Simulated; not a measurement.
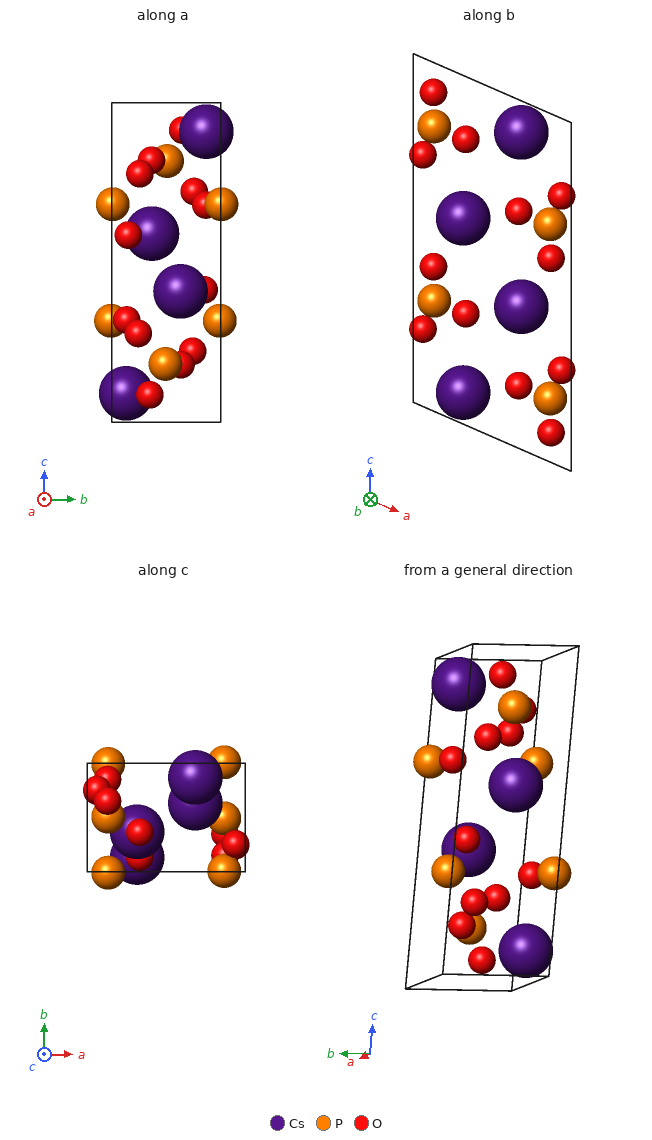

The crystal in a spheres-only representation, seen along the a axis, along the b axis, along the c axis and from a general direction. The edges of the conventional unit cell are marked.

What composition does the cell have?

CsPO3. The cell holds 4 Cs, 4 P, 12 O, counting shared atoms by their share.

Give the crystal system and centring.

Primitive monoclinic.

What space-group symmetry does the structure have?

P2_1/c (No. 14), with Cs on 4e, P on 4e, O on 4e, O on 4e and O on 4e.

The starting point was a structure listed in the Materials Project. Earlier steps of the study may have refined or changed the cell and positions. A calculation with the program used it as input.

At this level of theory the cell isn't at rest (compressed, at 4 GPa and force components up to 0.9 eV/Å), so its distances can differ from those at equilibrium, the more so the softer the solid.

Run time: the run behind this (20 atoms in its input) took 39 s (wall time) on one thread of Intel Xeon 6975P-C (Granite Rapids). The host was shared, so the time is rough. The program was a development build.
